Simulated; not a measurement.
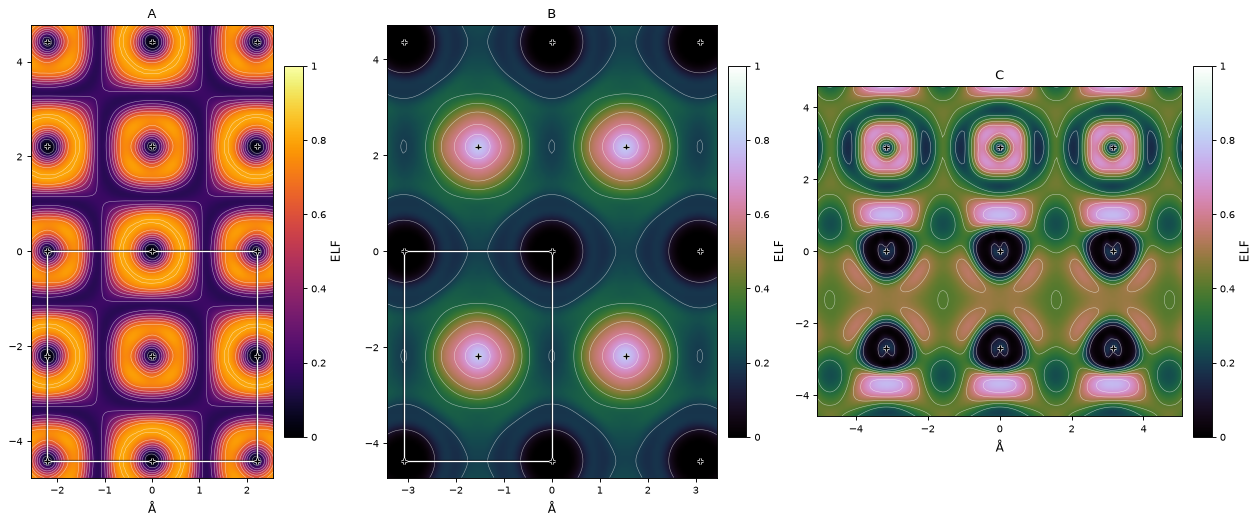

The ELF of 3 systems, each on a plane through atoms (crosses mark nuclei in the plane).

All numbers below come from DFT PBE, scalar-relativistic, plane waves, PAW.

System 1: NbN, the (010) plane of the conventional cell. Space group Fm-3m.

```cif
data_structure
_symmetry_space_group_name_H-M 'P 1'
_symmetry_Int_Tables_number 1
_cell_length_a 4.4215
_cell_length_b 4.4215
_cell_length_c 4.4215
_cell_angle_alpha 90.000
_cell_angle_beta 90.000
_cell_angle_gamma 90.000
_cell_volume 86.44
loop_
_atom_site_label
_atom_site_type_symbol
_atom_site_fract_x
_atom_site_fract_y
_atom_site_fract_z
_atom_site_occupancy
Nb1 Nb 0.50000 0.00000 0.00000 1
Nb2 Nb 0.00000 0.50000 0.00000 1
Nb3 Nb 0.00000 0.00000 0.50000 1
Nb4 Nb 0.50000 0.50000 0.50000 1
N1 N 0.00000 0.00000 0.00000 1
N2 N 0.50000 0.50000 0.00000 1
N3 N 0.50000 0.00000 0.50000 1
N4 N 0.00000 0.50000 0.50000 1
```

System 2: Al₂Ru, the (010) plane of the conventional cell. Space group I4/mmm; a cell that goes back to a database of computed crystals (as listed there, or changed since), not necessarily the ambient phase; computed without spin polarisation.

```yaml
crystal:
  lattice:
    - [3.14971, 0.00000, 0.00000]
    - [0.00000, 3.14971, 0.00000]
    - [0.00000, 0.00000, 8.47447]
  atoms:
    - { symbol: Al, position: [0.00000, 0.00000, 0.65936] }
    - { symbol: Al, position: [0.50000, 0.50000, 0.15936] }
    - { symbol: Al, position: [0.00000, 0.00000, 0.34064] }
    - { symbol: Al, position: [0.50000, 0.50000, 0.84064] }
    - { symbol: Ru, position: [0.00000, 0.00000, 0.00000] }
    - { symbol: Ru, position: [0.50000, 0.50000, 0.50000] }
```

System 3: ZnAu, the (101) plane of the conventional cell. Space group Pm-3m; changed on purpose from its base cell (volume × 0.91); computed pressure about 14 GPa in this cell; computed without spin polarisation.

```
Zn Au
1.0
     3.08808    0.00000    0.00000
     0.00000    3.08808    0.00000
     0.00000    0.00000    3.08808
Zn Au
1 1
Direct
  0.50000 0.50000 0.50000
  0.00000 0.00000 0.00000
```

Q: Which map belongs to which system?

A: Panel A is system 1, NbN: the plane holds Nb and N. Nb–N (2.21 Å): the ELF peaks at about 0.80 in the valence shell of N, 0.6 Å from its nucleus, and is about 0.15 at the midpoint (no localised pair shows between them). Panel B is system 3, ZnAu: the plane holds Zn and Au. Zn–Au (2.67 Å): the ELF is about 0.30 at the midpoint: no shared electron pair shows on this line. Panel C is system 2, Al₂Ru: the plane holds Al and Ru. Al–Al (2.70 Å): the ELF is about 0.50 at the midpoint.

Wall-clock times: PBE cell relaxation (2 atoms), 24 s; PBE single point (2 runs, 2 to 3 atoms), 5.4 to 73 s each. They ran on one thread of Arm Neoverse V1 or Arm Neoverse V2. Launch command: `dft run input.yaml --threads 1 --pin off --max-ram 2560MiB --backend cpu --events-out ev --progress --plain --runs-dir out`. Each time covers all that its run computed. The hosts were shared, so the times are rough. The program was a development build.
